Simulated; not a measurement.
# MgH₂O₂: a failed or faulty run and its cure

System: MgH₂O₂ (P-3m1, 5 atoms in the cell).
Method of run A: DFT, LDA, plane waves, PAW, Ueff = 30 eV on H f.

The structure derives from an entry of the Crystallography Open Database. Text and figures count atoms from 1; the logs count them from 0 in places.

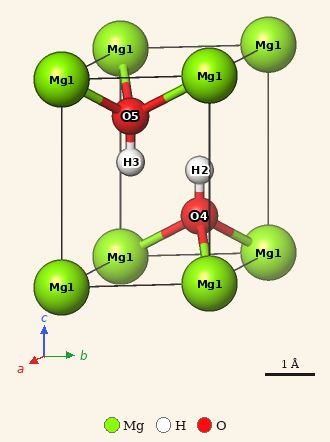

Figure 1. The starting structure (ball-and-stick view of the cell of the calculation, seen slightly off an axis; atoms are numbered from 1 in the order of the input). Near neighbours in the crystal (not all of them lie inside the picture): Mg has 6 O at 2.07 Å; H has 1 O at 0.98 Å; O has 1 H at 0.98 Å and 3 Mg at 2.07 Å.

Input, run A:
```yaml
crystal:
  lattice:
    - [3.0989375616, 0.0, 0.0]
    - [-1.5494687808, 2.6837586531, 0.0]
    - [0.0, 0.0, 4.441277224]
  atoms:
    - { symbol: Mg, position: [0.0, 0.0, 0.0] }
    - { symbol: H, position: [0.3333333333, 0.6666666667, 0.452488063] }
    - { symbol: H, position: [0.6666666667, 0.3333333333, 0.547511937] }
    - { symbol: O, position: [0.3333333333, 0.6666666667, 0.2325115966] }
    - { symbol: O, position: [0.6666666667, 0.3333333333, 0.7674884034] }
basis:
  ecutwfc: 420
kpoints:
  mp_grid: { grid: [9, 9, 6] }
hamiltonian:
  xc: lda
  hubbard: { sites: [{ species: H, l: f, u_eff: 30.0 }] }
scf:
  occupations: { method: fixed }
  max_iter: 50
output:
  forces: true
  eigenvalues: true
  stress: true
relax:
  adjacent_minimum: "off"
  f_tol: 0.001
  max_steps: 60
  cell: { stress_tol: 0.02, p_target: 3.0 }
```

Command:
```bash
dft run input.yaml --threads 1 --pin off --max-ram 1228MiB --backend cpu --events-out ev --progress --plain --runs-dir out
```

Hardware: 1 thread of Arm Neoverse N1, 54 GiB of memory available, shared host.

Output (run A):
```
Error: inconsistent input (hamiltonian.hubbard.sites[].l, hamiltonian.hubbard.sites[].shell): the file of H doesn't list 4f, and it can't be added: PBE doesn't bind the shell 4f of the free atom, whose level lies at +1.14 eV. Type an atom or ion with it (hamiltonian.pseudopotentials.projection_atoms), take another file or name another shell
```

### What should be changed in this input?

A setting was made wrong on purpose: a U on a shell that isn't there (`hamiltonian.hubbard`). The program refused the input: “inconsistent input (hamiltonian.hubbard.sites[].l, hamiltonian.hubbard.sites[].shell): the file of H doesn't list 4f, and it can't be added: PBE doesn't bind the shell 4f of the free atom, whose level lies at +1.14 eV …”

A run of the same system that converges differs from this input as follows (lines with − go, lines with + come):
```diff
-  hubbard: { sites: [{ species: H, l: f, u_eff: 30.0 }] }
-  max_iter: 50
```

Output, shortened to warnings, some set-up lines, iterations and results (run B):
```
Basis set: ecut = 420 eV, 699 PW (Γ)
Symmetry: 12 space group operations
k-points: 62 of 486
Initial density: superposition of atomic densities (neutral atoms: chi_scale 0, normalization atom), corrected by the library's trained network
[...]
SCF iter   1: F=—  HF=-3047.368242 eV  |F-HF|=—  |Δ(HF+E_count)|=         —  Δρ=1.57e-2  dr2=7.23e-2  ethr=1.77e-3  ⟨swp⟩=4.6  Hψ=4743  notcnv=0  defer=161
SCF iter   2: F=—  HF=-3047.344841 eV  |F-HF|=—  |Δ(HF+E_count)|=   2.34e-2  Δρ=7.49e-3  dr2=9.08e-3  ethr=3.01e-4  ⟨swp⟩=2.2  Hψ=2021  notcnv=0  defer=186
SCF iter   3: F=—  HF=-3047.341567 eV  |F-HF|=—  |Δ(HF+E_count)|=   3.27e-3  Δρ=2.20e-3  dr2=1.14e-3  ethr=3.78e-5  ⟨swp⟩=2.0  Hψ=1560  notcnv=0  defer=186
SCF iter   4: F=—  HF=-3047.341148 eV  |F-HF|=—  |Δ(HF+E_count)|=   4.19e-4  Δρ=7.58e-4  dr2=1.26e-4  ethr=4.75e-6  ⟨swp⟩=3.0  Hψ=1710  notcnv=0  defer=183
SCF iter   5: F=—  HF=-3047.341094 eV  |F-HF|=—  |Δ(HF+E_count)|=   5.39e-5  Δρ=1.34e-4  dr2=3.44e-6  ethr=5.24e-7  ⟨swp⟩=2.6  Hψ=1445  notcnv=0  defer=65
[... 69 lines ...]
SCF iter   2: F=—  HF=-3047.328415 eV  |F-HF|=—  |Δ(HF+E_count)|=   4.68e-7  Δρ=4.99e-6  dr2=1.64e-9  ethr=2.49e-11  ⟨swp⟩=2.2  Hψ=1733  notcnv=0  defer=130
SCF iter   3: F=—  HF=-3047.328415 eV  |F-HF|=—  |Δ(HF+E_count)|=  4.22e-10  Δρ=2.10e-6  dr2=3.18e-10  ethr=6.84e-12  ⟨swp⟩=2.0  Hψ=1360  notcnv=0  defer=130
SCF iter   4: F=-3047.328415 eV  HF=-3047.328415 eV  |F-HF|=4.55e-13  |Δ(HF+E_count)|=  3.27e-11  Δρ=1.81e-7  dr2=3.49e-12  ethr=1.00e-12  ⟨swp⟩=9.9  Hψ=6392  notcnv=0
SCF 11 converged in 4 iterations: F = -3047.328415 eV  dr2 = 3.49e-12
relax step  11: F+E_penalty+E_count = -3047.32841503 eV  Δ(F+E_penalty+E_count) = +1.788e-4 eV  max|allowed force component| = 4.738e-5 eV/Å  Δτ_max = 0.0000 Å  P = +2.998 …
basis re-selected at this cell: Δ(F+E_penalty+E_count) = +1.788e-4 eV, ΔP = -0.001 GPa vs the last step (what re-selecting the basis moved, of the pressure what is left beyond the Pulay correction that the steps carried, after the strain that the cell walked since its last selection, with what the …
SCF converged after 4 iterations
Free energy (F): -3047.328415 eV
Harris-Foulkes:  -3047.328415 eV  (|F-HF|=4.55e-13)
Internal energy: -3047.328415 eV  (E = F + TS)
E sigma→0 (E₀):  -3047.328415 eV
Fermi energy:    4.317330 eV
--- Per-component energies (eV) ---
  E_band       = -369.680982
  E_kinetic    = 458.802848
  E_local      = -2302.735122  (includes V_loc(G=0)·N_el)
  E_nonlocal   = 199.517673
  E_hartree    = 814.002855
  E_xc         = -193.398139
  E_vxc        = -249.554382  (∫ρ·V_xc dr)
  E_paw        = -567.305110  (= ΣΔE_a)
  E_vpaw       = -103.720405  (= ΣTr[D̂ρ^β])
  E_aug_tail   = 0.002714  (compensation charges beyond the density's cutoff)
  E_ewald      = -1456.560458
  E_core_change = 0.344322  (= ΣΔE_core)
  E_smearing   = -0.000000  (= −TS)
  E_closure    = -0.000000  (closes the sum)
  Σ components = -3047.328415   (vs F -3047.328415, Δ=0.00e0)
--- Forces (eV/Å), atoms counted from 1 ---
  atom   1  Mg     0.00000000    -0.00000000     0.00000000
  atom   2  H     -0.00000000    -0.00000000    -0.00004738
  atom   3  H      0.00000000     0.00000000     0.00004738
  atom   4  O      0.00000000     0.00000000     0.00004399
  atom   5  O     -0.00000000    -0.00000000    -0.00004399
  max |Σ_I F_I| component: 5.65e-21 eV/Å
--- Stress (GPa, compression-positive) ---
        2.999491       0.000000      -0.000000
       -0.000000       2.999491       0.000000
       -0.000000       0.000000       2.995567
  P = ⅓ Tr σ = 2.9982 GPa (29.982 kbar)
--- Relaxed structure (8 steps of the walk, 7 accepted, 3 SCFs on fresh bases) ---
  F+E_penalty+E_count = -3047.32841503 eV   max|allowed force component| = 4.738e-5 eV/Å   (the final SCF, on the basis selected at the relaxed cell)
  cell:  # Å, volume = 35.5485 Å³
    - [3.069299002158113, 0.0, -2.9868540782785753e-35]
    - [-1.5346495010790564, 2.658090907679154, 2.42263667963761e-32]
    - [-4.2806435191259513e-35, 4.006682333901891e-32, 4.357246164895363]
  atoms:
[...]
```

The two runs side by side:

```tsv
quantity	run A	run B
outcome	refused	converged
free energy per atom (eV)	–	−609.4657
gap on the mesh (eV)	–	4.92
pressure (GPa)	–	3.00
volume per atom (Å³)	–	7.11
largest force (eV/Å)	–	0.000
SCF iterations	–	57
irreducible k-points	–	62
```
